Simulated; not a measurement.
```yaml
crystal:
  lattice:
    - [6.07488, 0.00000, 0.00000]
    - [0.00000, 6.07488, 0.00000]
    - [0.00000, 0.00000, 6.07488]
  atoms:
    - { symbol: La, position: [0.00000, 0.00000, 0.00000] }
    - { symbol: La, position: [0.50000, 0.50000, 0.00000] }
    - { symbol: La, position: [0.50000, 0.00000, 0.50000] }
    - { symbol: La, position: [0.00000, 0.50000, 0.50000] }
    - { symbol: P, position: [0.50000, 0.00000, 0.00000] }
    - { symbol: P, position: [0.00000, 0.50000, 0.00000] }
    - { symbol: P, position: [0.00000, 0.00000, 0.50000] }
    - { symbol: P, position: [0.50000, 0.50000, 0.50000] }
```

Space group Fm-3m; started from the measured structure prototype, which need not be the ambient phase.

Theory: DFT, HSE06, plane waves, PAW.

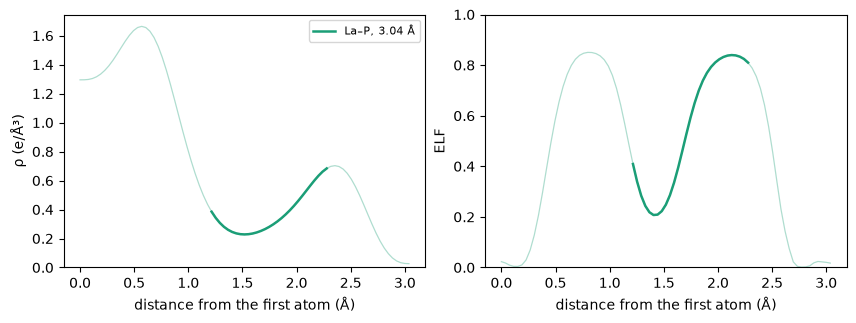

LaP. Valence electron density and electron localisation function along straight lines between neighbouring atoms. Thin, pale parts lie inside the atomic spheres.

The density is the valence pseudo-density of a PAW calculation; it isn't the true density close to the nuclei.

Q: What can be read from the curves?

A: La–P (3.04 Å): ρ at the midpoint is about 0.23 e/Å³; the ELF peaks at about 0.85 in the valence shell of P, 0.9 Å from its nucleus, and drops to about 0.20 between the two atoms.

The HSE06 single point behind this (2 atoms in its input) needed 78 s (wall time) on 2 threads of Arm Neoverse V1. The command was `dft run input.yaml --threads 2 --pin off --max-ram 2211MiB --backend cpu --events-out ev --progress --plain --runs-dir out`. The host was shared, and the program was a development build.
